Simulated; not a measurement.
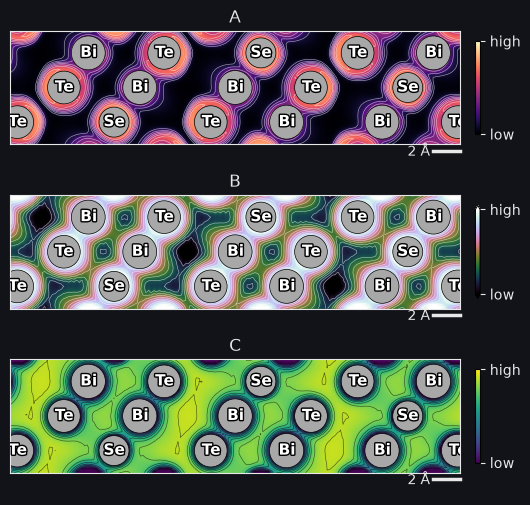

Bi$_{2}$Te$_{2}$Se: 3 fields on the (110) plane of the conventional cell, with unlabelled colour scales. Grey discs cover the atomic cores.

Space group R-3m; a structure from a database of computed crystals, not necessarily the ambient phase.

Method: DFT r2SCAN, scalar-relativistic, plane waves, PAW.

**The panels show electron localisation function, electrostatic potential energy of an electron and valence pseudo-density in some order. Assign them.**

Panel A: electron localisation function. Panel B: valence pseudo-density. Panel C: electrostatic potential energy of an electron (low next to the atoms, rising into the space between them). From the grid: Bi–Te (3.05 Å): ρ is about 0.3 e/Å³ halfway; the ELF peaks at about 0.70 in the valence shell of Te, 1.3 Å from its nucleus, and drops to about 0.35 between the two atoms. Bi–Se (3.11 Å): the density is about 0.21 e/Å³ at the midpoint; the ELF is about 0.30 at the midpoint.

Cost: the r2SCAN single point behind this (5 atoms in its input) took 21 s (wall time) on 2 threads of Intel Xeon at 2.7 GHz, with a peak memory of 0.95 GiB. The host was shared, and the program was a development build.
